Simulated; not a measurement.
System: Cs₂O, space group R-3m, 3 atoms in the primitive cell, relaxed with r2SCAN; a = 4.188 Å, c = 20.270 Å (hexagonal axes). Starting point: PBE, built-in PAW set, no spin polarisation, no spin-orbit coupling, 4×4×4 k mesh, 420 eV cutoff, fixed occupations. Many-body step: G0W0 with empty bands 306, screening cutoff 120 eV and frequency treatment contour deformation.

In PBE the smallest gap over these k points is 0.97 eV, with direct gaps of 1.51 eV at Γ, 2.37 eV at F and 2.93 eV at L.

Question: What does G0W0 give?

Answer: Over the k points that were corrected, the smallest gap goes from 0.97 eV in PBE (L to Γ) to 1.50 eV in G0W0 (L to Γ), a change of +0.53 eV (+55 %). Counted from the valence top, the lowest empty level moves by +0.53 eV at Γ, +0.61 eV at F and +0.55 eV at L; over the 13 points that were corrected the shifts run from +0.53 to +0.64 eV: a spread of 0.11 eV on a mean of 0.58 eV, so one scissor shift describes this level only roughly. The quasiparticle weight (renormalisation factor) lies between 0.63 and 0.79 for the top filled and first empty levels.

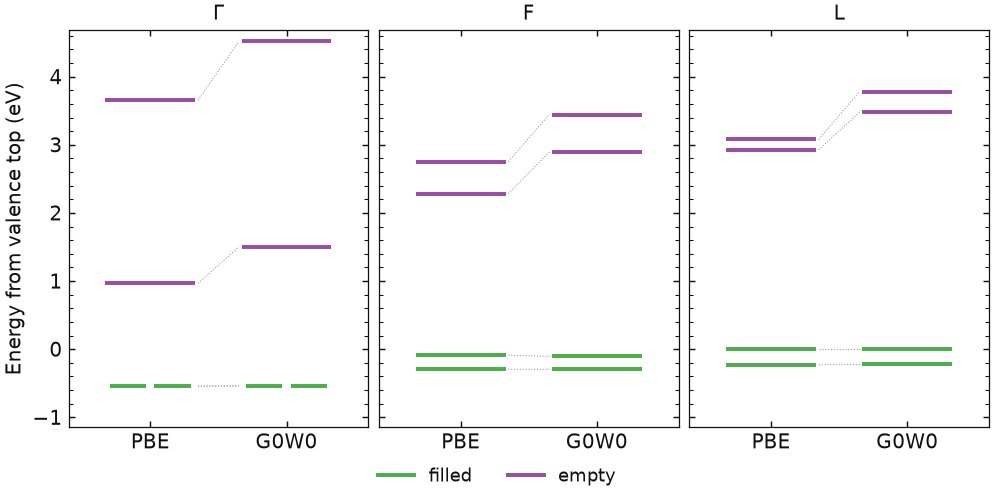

Levels at Γ, F and L in PBE and in G0W0, each set counted from its own valence top. In reduced coordinates of the cell that was run, F is (0.5, 0.5, 0) and L is (0.5, 0, 0).

| k point | PBE direct gap (eV) | G0W0 direct gap (eV) |
| --- | --- | --- |
| Γ | 1.51 | 2.04 |
| F | 2.37 | 3.00 |
| L | 2.93 | 3.48 |

The k mesh is coarse (spacing up to 0.44 Å⁻¹), so the values aren't converged. Spin-orbit coupling is left out, which matters for Cs. Bands, cutoffs and mesh are finite, so these values aren't at the basis limit.

Cost: the run behind this (3 atoms in its input) took 2.6 min of wall time on 2 threads of Intel Xeon Platinum 8375C (Ice Lake), with a peak memory of 0.82 GiB. Launch command: `dft run input.yaml --threads 2 --pin off --max-ram 2211MiB --backend cpu --events-out ev --progress --plain --runs-dir out`. The host was shared, so the time is rough. The program was a development build.
